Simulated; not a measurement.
## Single-point calculation, with input and output: In24As23N (charge +1) (part 1 of 2)

The run: single-point calculation of In24As23N (defect cell, 48 atoms in the cell, total charge +1). Method and program: DFT PBE, scalar-relativistic, plane waves, PAW, spin-polarised.

The structure derives from a Materials Project entry.

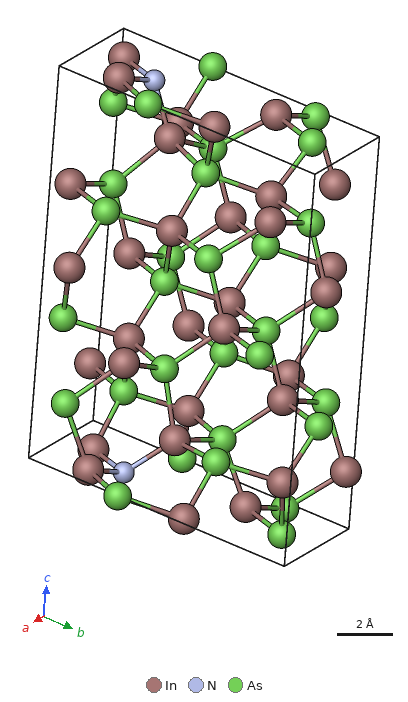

**Figure 1.** The input geometry (ball-and-stick view of the cell of the calculation, seen slightly off an axis). An atom can appear more than once, as a periodic image. Near neighbours in the periodic cell (some may lie outside the picture): In has 3 As at 2.68 to 2.72 Å and 1 N at 2.23 to 2.25 Å; In has 4 As at 2.62 to 2.69 Å; N has 4 In at 2.23 to 2.25 Å; As has 4 In at 2.62 to 2.72 Å.

**Results in brief**

| quantity | value |
| --- | --- |
| outcome | converged |
| electrons treated | 661 |
| free energy | −246439.9700 eV |
| Fermi energy | 7.214 eV |
| gap on the k-point mesh | none (metallic) |
| net moment of the cell | 0.00 μB |
| integrated absolute moment | 0.00 μB |
| largest force (length of the vector) | 0.090 eV/Å |
| hardware | 8 threads of AMD EPYC (Zen 5), 32 GiB of memory available, shared host |
| wall time | 52 s (CPU time 6.8 min) |
| peak memory | 3.2 GiB |

The program warns: starting moments were lost or changed. The cell is charged and computed with a neutralising background, so its energy and pressure depend on the cell and aren't those of a real crystal. The k-point mesh may be coarse for a cell of this size, so the results may not be converged.

**Input file**
```yaml
crystal:
  lattice:
    - [-6.4671, 3.733782, 7.088786]
    - [6.4671, -3.733782, 7.088786]
    - [6.4671, 11.201345, -7.088785]
  atoms:
    - { symbol: In, position: [0.4457175912, 0.1136430381, 5.26638e-05], spin: 0.2 }
    - { symbol: In, position: [0.9242511052, 0.5878201045, -2.25691e-05] }
    - { symbol: In, position: [0.7560747449, 0.9115907826, 0.1659711716] }
    - { symbol: In, position: [0.2472922492, 0.4161539483, 0.162883692] }
    - { symbol: In, position: [0.0818904044, 0.7468221526, 0.328720165] }
    - { symbol: In, position: [0.5870692325, 0.2482069147, 0.3333356412] }
    - { symbol: In, position: [0.4195206772, 0.5801654002, 0.5006235212] }
    - { symbol: In, position: [0.9188904189, 0.0795694523, 0.4994301953] }
    - { symbol: In, position: [0.7531888207, 0.4180243658, 0.6712722227] }
    - { symbol: In, position: [0.2537759556, 0.9149408658, 0.6667437314] }
    - { symbol: In, position: [0.0844766632, 0.2532550155, 0.8371854246] }
    - { symbol: In, position: [0.5901961921, 0.7456702793, 0.8340800702] }
    - { symbol: In, position: [0.79396898, 0.181376847, 0.0001209837], spin: 0.2 }
    - { symbol: In, position: [0.3372374658, 0.6814210326, 0.0001023445] }
    - { symbol: In, position: [0.1673502177, 0.0109973531, 0.1645843216] }
    - { symbol: In, position: [0.6530609586, 0.4672456377, 0.1410691844], spin: 0.2 }
    - { symbol: In, position: [0.4949070844, 0.8277299932, 0.3280644556] }
    - { symbol: In, position: [-0.0020919619, 0.3330376402, 0.3335539281] }
    - { symbol: In, position: [0.8308144033, 0.6622956941, 0.4964810067] }
    - { symbol: In, position: [0.3344624541, 0.1659684507, 0.5038830338] }
    - { symbol: In, position: [0.167000061, 0.4998494368, 0.6721735839] }
    - { symbol: In, position: [0.6644529493, -0.0004313339, 0.6667190574] }
    - { symbol: In, position: [0.5121486651, 0.3263094445, 0.8592513947], spin: 0.2 }
    - { symbol: In, position: [0.002936184, 0.8464989736, 0.8357581042] }
    - { symbol: "N", position: [0.6022579199, 0.2718084943, 6.48351e-05], spin: 0.2 }
    - { symbol: As, position: [0.1064965095, 0.7769300238, 0.000177326] }
    - { symbol: As, position: [0.9321722223, 0.1065498022, 0.1619196914] }
    - { symbol: As, position: [0.437626737, 0.5967943511, 0.158091134] }
    - { symbol: As, position: [0.2680156052, 0.9383123477, 0.3304419464] }
    - { symbol: As, position: [0.7662274703, 0.4336356581, 0.3247500732] }
    - { symbol: As, position: [0.6030896818, 0.7688506353, 0.4986798303] }
    - { symbol: As, position: [0.1045026932, 0.2702837062, 0.5015496799] }
    - { symbol: As, position: [0.9377210007, 0.6079466131, 0.6698321898] }
    - { symbol: As, position: [0.4416266044, 0.1090327152, 0.6755637796] }
    - { symbol: As, position: [0.2796584101, 0.4387910063, 0.8421063769] }
    - { symbol: As, position: [0.7704311339, 0.9447238878, 0.8383079489] }
    - { symbol: As, position: [0.0057099036, 0.3497316469, 4.74096e-05] }
    - { symbol: As, position: [0.5261829555, 0.8699776618, 3.22404e-05] }
    - { symbol: As, position: [0.3602576904, 0.191230591, 0.1622466084] }
    - { symbol: As, position: [0.8456103737, 0.6744527795, 0.1615831004] }
    - { symbol: As, position: [0.6855729027, 0.0159081763, 0.3317537441] }
    - { symbol: As, position: [0.1868274894, 0.5188850174, 0.3329530542] }
    - { symbol: As, position: [0.0207937747, 0.8494374221, 0.4987803382] }
    - { symbol: As, position: [0.5219957681, 0.3506671507, 0.5013059459] }
    - { symbol: As, position: [0.3539333883, 0.6842528585, 0.6683546772] }
    - { symbol: As, position: [0.8539329021, 0.1859410109, 0.6671641319] }
    - { symbol: As, position: [0.6839886808, 0.5128405506, 0.8384454337] }
    - { symbol: As, position: [0.1980360851, 0.0289459934, 0.8378914156] }
magnetization:
  spin_polarized: true
total_charge: 1
basis:
  ecutwfc: 420
  fft_grid_basis: typed
kpoints:
  mp_grid: { grid: [1, 1, 1] }
hamiltonian:
  xc: pbe
  pseudopotentials: { kind: paw }
scf:
  occupations: { method: gaussian, width: 0.05 }
output:
  forces: true
  stress: false
  eigenvalues: true
  bader: true
  write_density: true
  volumetric_format: npy
  populations: true
```

Command:
```bash
dft run input.yaml --threads 8 --pin off --max-ram 16384MiB --backend cpu --events-out ev --progress --plain --runs-dir out
```

**The program's output**
```
Engine: dft, x86_64-unknown-linux-gnu
Pseudopotentials: kind: paw
Pseudopotential: In, paw, valence charge 13, recommended cutoff 420 eV (normal), In.paw
Pseudopotential: N, paw, valence charge 5, recommended cutoff 420 eV (normal), N.paw
Pseudopotential: As, paw, valence charge 15, recommended cutoff 420 eV (normal), As.paw
Functional definition: PBE
  parameter kappa = 0.804
  parameter beta = 0.06672455060314922
  exchange = pbe_x(kappa = kappa, mu = beta*pi^2/3)
  correlation = pbe_c(beta = beta)
Crystal: 48 atoms, lattice volume = 1369.369 Å³
Basis set: ecut = 420 eV, 26801 PW (Γ), exchange–correlation on 144×144×200 points (8 copies of the dense FFT grid, shifted against one another)
Bands: 398, of which v1, the nominal top of the filled ones, is band 331 counted from 1 (330 counted from 0)
Symmetry: 1 space group operations
Space group: P1 (ITA 1), of the structure as read, at distance tolerance 1.1e-4 Å
Magnetic group: BNS 1.1 (UNI 1), of the structure as read, at distance tolerance 1.1e-4 Å
k-points: 1
Non-local potential: In, projectors of the file, l = 0: 2, l = 1: 2, l = 2: 2, l = 3: 2
Non-local potential: N, projectors of the file, l = 0: 2, l = 1: 2, l = 2: 1
Non-local potential: As, projectors of the file, l = 0: 2, l = 1: 2, l = 2: 3, l = 3: 1
PAW form: soft (Blöchl's): semilocal exchange-correlation on the pseudo side does not see the compensation charge
PAW one-centre angular grid: In, 590 points (default); XC on 64 Gauss nodes
PAW one-centre angular grid: N, 110 points (default); XC on 64 Gauss nodes
PAW one-centre angular grid: As, 590 points (default); XC on 64 Gauss nodes
Initial density: superposition of atomic densities (chi_scale 0.1, normalization cell, long waves kept (reshape's long-wave potential 0.35 eV rms))
Starting moments: Σ|m| = 1 μB on 5 of 48 sites
Initial wavefunctions: pseudopotential atomic-orbital guess
Functional: x = pbe(κ = 0.804, μ = 0.2195149727645171), c = pbe(β = 0.06672455060314922)
SCF iter   1: F=—  HF=-246447.814232 eV  |F-HF|=—  |Δ(HF+E_count)|=         —  Δρ=1.67e-2 (↑1.67e-2 ↓1.59e-2)  dr2=3.55e1  dr2_m=9.17e-2  M=0.675 μB ∫|m|=0.686 μB  β_m=0.30  ethr=3.10e-3  ⟨swp⟩=6.0  Hψ=3114  notcnv=0  defer=9
preconditioner: auto → Kerker (q_TF=auto, 2.416 Å⁻¹)  [metal: Δε(μ)=0.031 eV  Ē_g=13.341 eV  σ=0.050 eV  W_gap=0.34  n_scr=316 (ndim 8)  ℏωp=20.8 eV  f_vac=0.028  D(μ)=46.57/eV (n_scr^D=338)]
spin=Collinear: Kerker preconditioning applied to the charge; magnetization (m = ρ↑ − ρ↓) channel mixes plain (no charge-response kernel on spin).
SCF iter   2: F=—  HF=-246444.380111 eV  |F-HF|=—  |Δ(HF+E_count)|=    3.43e0  Δρ=1.25e-2 (↑1.25e-2 ↓1.21e-2)  dr2=1.97e1  dr2_m=5.24e-2  M=0.337 μB ∫|m|=0.377 μB  β_m=0.30  ethr=3.10e-3  ⟨swp⟩=1.0  Hψ=916  notcnv=0  defer=118
SCF iter   3: F=—  HF=-246440.522250 eV  |F-HF|=—  |Δ(HF+E_count)|=    3.86e0  Δρ=4.62e-3 (↑4.50e-3 ↓4.62e-3)  dr2=3.78e0  dr2_m=2.90e-2  M=0.222 μB ∫|m|=0.276 μB  β_m=0.30  ethr=2.99e-3  ⟨swp⟩=2.0  Hψ=874  notcnv=0  defer=118
SCF iter   4: F=—  HF=-246440.123245 eV  |F-HF|=—  |Δ(HF+E_count)|=   3.99e-1  Δρ=2.95e-3 (↑2.87e-3 ↓2.95e-3)  dr2=1.79e0  dr2_m=1.54e-2  M=0.199 μB ∫|m|=0.250 μB  β_m=0.30  ethr=5.71e-4  ⟨swp⟩=3.0  Hψ=930  notcnv=0  defer=120
SCF iter   5: F=—  HF=-246440.026656 eV  |F-HF|=—  |Δ(HF+E_count)|=   9.66e-2  Δρ=2.34e-3 (↑2.34e-3 ↓1.96e-3)  dr2=4.65e-1  dr2_m=8.34e-3  M=0.181 μB ∫|m|=0.227 μB  β_m=0.30  ethr=2.71e-4  ⟨swp⟩=3.0  Hψ=1128  notcnv=0  defer=120
SCF iter   6: F=—  HF=-246439.989096 eV  |F-HF|=—  |Δ(HF+E_count)|=   3.76e-2  Δρ=1.47e-3 (↑1.47e-3 ↓1.26e-3)  dr2=1.70e-1  dr2_m=4.54e-3  M=0.167 μB ∫|m|=0.209 μB  β_m=0.30  ethr=7.04e-5  ⟨swp⟩=2.0  Hψ=1352  notcnv=0  defer=120
SCF iter   7: F=—  HF=-246439.964968 eV  |F-HF|=—  |Δ(HF+E_count)|=   2.41e-2  Δρ=9.67e-4 (↑8.85e-4 ↓9.67e-4)  dr2=5.20e-2  dr2_m=2.52e-3  M=0.156 μB ∫|m|=0.195 μB  β_m=0.30  ethr=2.58e-5  ⟨swp⟩=2.0  Hψ=1122  notcnv=0  defer=120
SCF iter   8: F=—  HF=-246439.970973 eV  |F-HF|=—  |Δ(HF+E_count)|=   6.00e-3  Δρ=4.74e-4 (↑4.50e-4 ↓4.74e-4)  dr2=2.15e-2  dr2_m=1.41e-3  M=0.148 μB ∫|m|=0.183 μB  β_m=0.30  ethr=7.86e-6  ⟨swp⟩=2.0  Hψ=1337  notcnv=0  defer=120
Mixer restart at iter 8: flushing history
spin-set hold released at iteration 8 (site moments contracting): the magnetisation degrees of freedom join the quasi-Newton model from the next iteration; the mixer history was flushed
SCF iter   9: F=—  HF=-246439.968359 eV  |F-HF|=—  |Δ(HF+E_count)|=   2.61e-3  Δρ=3.63e-4 (↑3.34e-4 ↓3.63e-4)  dr2=1.74e-2  dr2_m=7.98e-4  M=0.140 μB ∫|m|=0.173 μB  β_m=0.47  ethr=3.25e-6  ⟨swp⟩=2.0  Hψ=882  notcnv=0  defer=120
SCF iter  10: F=—  HF=-246439.969002 eV  |F-HF|=—  |Δ(HF+E_count)|=   6.43e-4  Δρ=1.83e-4 (↑1.83e-4 ↓1.79e-4)  dr2=1.12e-2  dr2_m=1.52e-4  M=0.122 μB ∫|m|=0.149 μB  β_m=0.73  ethr=2.63e-6  ⟨swp⟩=1.5  Hψ=717  notcnv=0  defer=120
SCF iter  11: F=—  HF=-246439.969638 eV  |F-HF|=—  |Δ(HF+E_count)|=   6.36e-4  Δρ=7.32e-5 (↑7.32e-5 ↓7.19e-5)  dr2=3.07e-3  dr2_m=2.35e-5  M=0.081 μB ∫|m|=0.096 μB  β_m=0.85  ethr=1.69e-6  ⟨swp⟩=2.0  Hψ=964  notcnv=0  defer=120
SCF iter  12: F=—  HF=-246439.969599 eV  |F-HF|=—  |Δ(HF+E_count)|=   3.91e-5  Δρ=9.13e-5 (↑4.61e-5 ↓9.13e-5)  dr2=1.02e-3  dr2_m=1.03e-5  M=0.053 μB ∫|m|=0.063 μB  β_m=0.79  ethr=4.65e-7  ⟨swp⟩=2.0  Hψ=1108  notcnv=0  defer=120
SCF iter  13: F=—  HF=-246439.969516 eV  |F-HF|=—  |Δ(HF+E_count)|=   8.30e-5  Δρ=5.49e-5 (↑5.49e-5 ↓3.08e-5)  dr2=2.17e-4  dr2_m=3.97e-6  M=0.039 μB ∫|m|=0.047 μB  β_m=0.77  ethr=1.54e-7  ⟨swp⟩=2.0  Hψ=1339  notcnv=0  defer=120
SCF iter  14: F=—  HF=-246439.969512 eV  |F-HF|=—  |Δ(HF+E_count)|=   4.16e-6  Δρ=1.69e-5 (↑1.42e-5 ↓1.69e-5)  dr2=3.42e-5  dr2_m=9.27e-7  M=0.029 μB ∫|m|=0.034 μB  β_m=0.87  ethr=3.28e-8  ⟨swp⟩=2.0  Hψ=1108  notcnv=0  defer=120
SCF iter  15: F=—  HF=-246439.970035 eV  |F-HF|=—  |Δ(HF+E_count)|=   5.24e-4  Δρ=1.02e-5 (↑7.16e-6 ↓1.02e-5)  dr2=7.47e-6  dr2_m=2.33e-7  M=0.022 μB ∫|m|=0.026 μB  β_m=0.76  ethr=5.18e-9  ⟨swp⟩=2.0  Hψ=1458  notcnv=0  defer=120
SCF iter  16: F=—  HF=-246439.970036 eV  |F-HF|=—  |Δ(HF+E_count)|=   3.54e-7  Δρ=5.40e-6 (↑5.40e-6 ↓4.93e-6)  dr2=2.39e-6  dr2_m=2.07e-7  M=0.019 μB ∫|m|=0.022 μB  β_m=0.88  ethr=1.13e-9  ⟨swp⟩=2.0  Hψ=1338  notcnv=0  defer=120
SCF iter  17: F=—  HF=-246439.970038 eV  |F-HF|=—  |Δ(HF+E_count)|=   2.05e-6  Δρ=2.68e-6 (↑2.41e-6 ↓2.68e-6)  dr2=4.82e-7  dr2_m=6.40e-8  M=0.012 μB ∫|m|=0.015 μB  β_m=0.94  ethr=3.61e-10  ⟨swp⟩=2.0  Hψ=1220  notcnv=0  defer=120
SCF iter  18: F=—  HF=-246439.970038 eV  |F-HF|=—  |Δ(HF+E_count)|=   3.22e-7  Δρ=1.79e-6 (↑1.79e-6 ↓1.76e-6)  dr2=1.46e-7  dr2_m=3.30e-8  M=0.009 μB ∫|m|=0.011 μB  β_m=0.97  ethr=7.30e-11  ⟨swp⟩=2.0  Hψ=1336  notcnv=0  defer=120
SCF iter  19: F=—  HF=-246439.970038 eV  |F-HF|=—  |Δ(HF+E_count)|=   2.74e-7  Δρ=9.73e-7 (↑9.73e-7 ↓9.46e-7)  dr2=1.47e-8  dr2_m=1.01e-8  M=0.005 μB ∫|m|=0.006 μB  β_m=0.91  ethr=1.51e-11  ⟨swp⟩=13.0  Hψ=4362  notcnv=0
SCF iter  20: F=—  HF=-246439.970038 eV  |F-HF|=—  |Δ(HF+E_count)|=   5.27e-8  Δρ=6.89e-7 (↑6.89e-7 ↓6.58e-7)  dr2=9.74e-9  dr2_m=4.98e-9  M=0.004 μB ∫|m|=0.004 μB  β_m=0.87  ethr=2.22e-12  ⟨swp⟩=3.0  Hψ=2128  notcnv=0
SCF iter  21: F=—  HF=-246439.970038 eV  |F-HF|=—  |Δ(HF+E_count)|=   2.57e-8  Δρ=5.26e-7 (↑5.26e-7 ↓4.68e-7)  dr2=7.80e-9  dr2_m=2.75e-9  M=0.003 μB ∫|m|=0.003 μB  β_m=0.94  ethr=1.47e-12  ⟨swp⟩=3.0  Hψ=2122  notcnv=0
SCF iter  22: F=—  HF=-246439.970038 eV  |F-HF|=—  |Δ(HF+E_count)|=   2.17e-8  Δρ=3.14e-7 (↑2.83e-7 ↓3.14e-7)  dr2=3.22e-9  dr2_m=9.21e-10  M=0.001 μB ∫|m|=0.002 μB  β_m=0.91  ethr=1.18e-12  ⟨swp⟩=3.0  Hψ=2046  notcnv=0
SCF iter  23: F=-246439.970038 eV  HF=-246439.970038 eV  |F-HF|=1.80e-9  |Δ(HF+E_count)|=   7.13e-9  Δρ=2.38e-7 (↑2.38e-7 ↓1.56e-7)  dr2=2.97e-9  dr2_m=2.24e-10  M=0.001 μB ∫|m|=0.001 μB  ethr=1.00e-12  ⟨swp⟩=3.0  Hψ=1648  notcnv=0
SCF 1 converged in 23 iterations: F = -246439.970038 eV  dr2 = 2.97e-9
  greatest PAW one-centre occupation: 0.999 electrons in one spin orbital (limit 2), on the As atom at site 46 (counted from 0), in its partial waves of l = 2
```

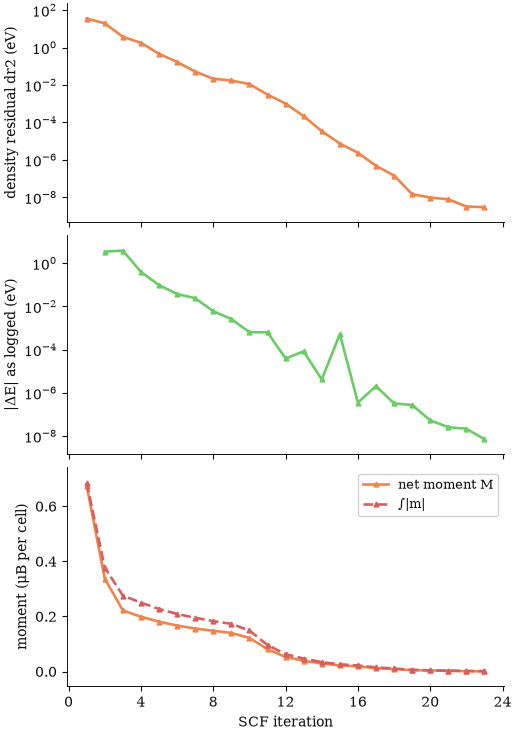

**Figure 2.** Convergence of the self-consistent field: density residual dr2, size of the energy change and magnetic moment against the SCF iteration. The residual falls at every step. The net moment goes from 0.7 to 0.0 μB per cell, and ∫|m| falls to zero.

```
WARN: the starting moments were not kept: the SCF closed with an absolute magnetisation of 7.9e-4 μB, where they sum to 1 μB in size (5 sites). That is at most 0.1 of that sum. Measured as dr2_m measures the in/out step, that magnetisation stands 6.1e-9 eV from none, at or under the dr2_threshold of 1.0e-7 eV: it is no larger than a step whose dr2_m would equal this threshold. The system may hold no moment; this SCF shows only that its start led to no more than that. To try another start: raise the starting moments (crystal.atoms[].spin, magnetization.per_species, magnetization.initial_magnetization, or on a non-collinear deck that types none of these the spinor_matrix: blocks that start its atoms; where the total moment is fixed, keep their sum and leave initial_magnetization as it is; typed ones take the place of any that the run laid by itself, positive ones on a crystal's lanthanoids without a Hubbard term where scf.initial_density.shell_occupations: [] is typed) or, if the notice of its spin-set hold's release reads "site moments contracting" or "site moments show no strong build", lengthen the hold (scf.mixing.spin_hold: { on: { confirm: 4 } }). Each may lead to a state that holds a moment. A second SCF, from the converged charge density, with the starting moments and any scf.initial_density.shell_occupations laid on it anew, would have followed, and was not run: the deck does not ask for one (magnetization.retry_lost_moments is false, the default). To let it run, set magnetization.retry_lost_moments: true and run the deck again, where that key's refused combinations let it; where memory then withholds it, that run's warning says so.
SCF converged after 23 iterations
Magnetization: 0.0007 μB (330.5003 up, 330.4997 down)
Absolute magnetization: 0.0008 μB (∫|ρ↑−ρ↓|, with the PAW one-centre terms)
Spin contamination: 0.0000 ħ² per cell (⟨S²⟩ above its minimum at these occupations)
```
